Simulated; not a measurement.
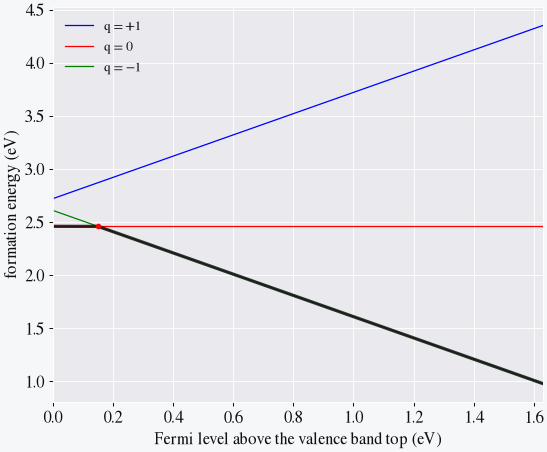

The plot gives the computed formation energy of each charge state against the Fermi level for substitution (removed P, added Si) in AlGaP₂. The thick line follows the lowest charge state; the axis spans the host's computed gap.

Cell as given: a = 3.896 Å, b = 3.896 Å, c = 5.502 Å, α = 90.00°, β = 90.00°, γ = 90.00°; 4 atoms.

Calculation: charge states of a point defect in a periodic supercell, each relaxed, energies over the elements' standard states with the Fermi level at the host's valence band top, point-charge and potential alignment terms added, no band filling term, levels over that top; plane waves with PAW datasets; energies extrapolated to zero smearing. Level: PBE, allowed.

- host atoms in supercell: 32
- wave cutoff: 420 eV
- k mesh: 2×2×2
- occupations: Gaussian
- smearing width: 0.01 eV
- k shift: (0.5, 0.5, 0.5) (mesh steps)
- start displacement: 0 Å
- defect kind: substitution
- removed element: P
- added element: Si
- defect place: (0, 0.5, 0.2512) (fraction of the host cell vector)
- host gap: 1.632 eV
- static dielectric xx yy zz: (11.58, 11.58, 11.63)

Question: At which Fermi levels does the stable charge change?

Answer: The stable charge changes at 0.15 eV (0/−1) above the valence band top.

Question: Which charge is stable in p-type, intrinsic and n-type conditions?

Answer: Of the charges run, the lowest is 0 at the valence band top, −1 at mid-gap and −1 at the conduction band bottom, 1.63 eV higher.

Caveats: charged cell in a neutralising background; coarse k mesh; fractional moment from partly filled bands; narrow smearing for a metal; potential alignment in doubt; small supercell; symmetry that the supercell leaves at the site kept.

Wall time of the runs with 32 atoms in the input: PBE single point, 7.1 s; PBE relaxation (3 runs), 40 to 86 s each. They ran on 4 threads of Arm Neoverse V2. Launch command: `dft run input.yaml --threads 4 --pin off --max-ram 6144MiB --backend cpu --events-out ev --progress --plain --runs-dir out`. Each time covers all that its run computed. The machines were shared with other jobs. The program was a development build.
